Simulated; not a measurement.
Read the following structure.

```cif
data_structure
_symmetry_space_group_name_H-M 'P 1'
_symmetry_Int_Tables_number 1
_cell_length_a 4.5900
_cell_length_b 9.5740
_cell_length_c 2.9743
_cell_angle_alpha 90.006
_cell_angle_beta 90.002
_cell_angle_gamma 90.002
_cell_volume 130.71
loop_
_atom_site_label
_atom_site_type_symbol
_atom_site_fract_x
_atom_site_fract_y
_atom_site_fract_z
_atom_site_occupancy
Al1 Al 0.08658 0.66893 0.00000 1
Al2 Al 0.41342 0.16893 0.49998 1
O1 O 0.23092 0.22254 0.00000 1
O2 O 0.26898 0.72261 0.50003 1
O3 O 0.00012 0.49999 0.00046 1
Al3 Al 0.91342 0.33107 0.00002 1
Al4 Al 0.58659 0.83105 0.50004 1
O4 O 0.73092 0.27746 0.50000 1
O5 O 0.76898 0.77738 0.00003 1
O6 O 0.50018 0.00001 0.50048 1
```

### Before looking at a picture, describe the arrangement of atoms.

The structure is one of Al$_{2}$O$_{3}$. Within 0.01 Å the space group is Pnnm (No. 58), primitive orthorhombic. In the cell are 4 Al, 6 O, which makes 2 formula units. The polyhedra are AlO4 tetrahedra; they share corners. The neighbours of Al are four O in a distorted tetrahedral arrangement at 1.67 to 1.79 Å. The bonds build a three-dimensional framework.

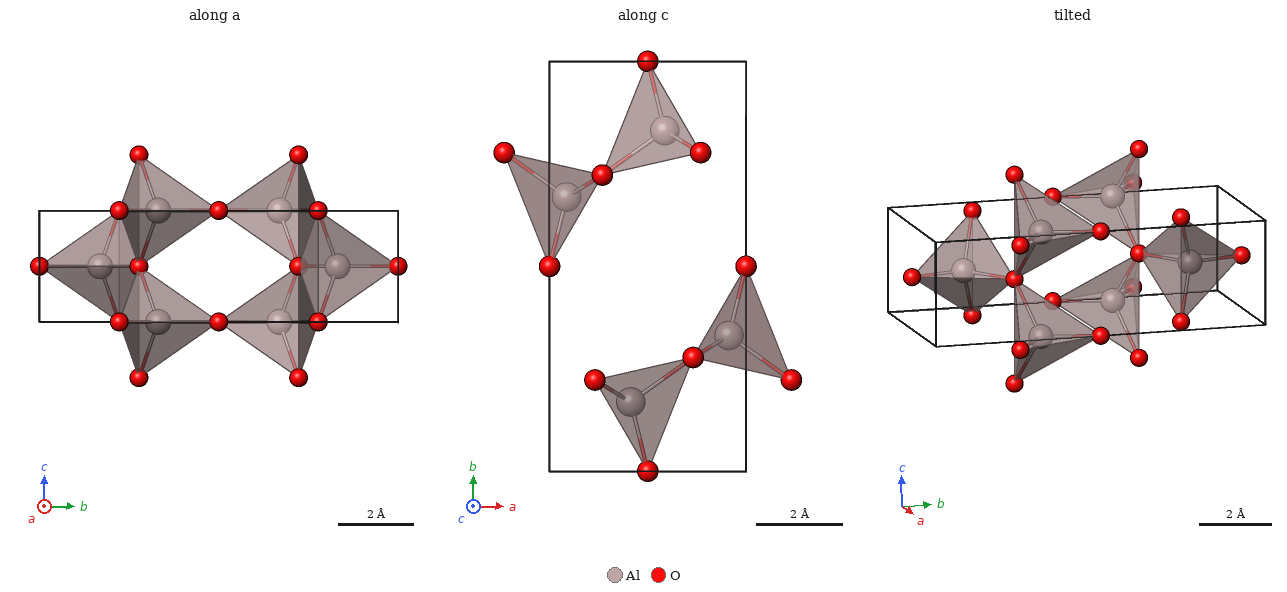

Shown here is a polyhedral view of the crystal, taken along the a axis, along the c axis and slightly off an axis. Atoms at the boundary of the unit cell (the box) are drawn once for each face, edge or corner they touch. A few atoms beyond the faces are included. Colours: aluminium light grey, oxygen red.

It goes back to a structure listed in the Materials Project. The final geometry of a relaxation with the program, DFT LDA, scalar-relativistic, plane waves, PAW is shown.

Time and hardware: the LDA cell relaxation behind this (10 atoms in its input) took 2.4 min of wall time on 2 threads of Intel Xeon Platinum 8259CL (Skylake/Cascade Lake), with a peak memory of 0.66 GiB. Command: `dft run input.yaml --threads 2 --pin off --max-ram 5120MiB --backend cpu --events-out ev --progress --plain --runs-dir out`. The host was shared, so the time is rough. The program was a development build.
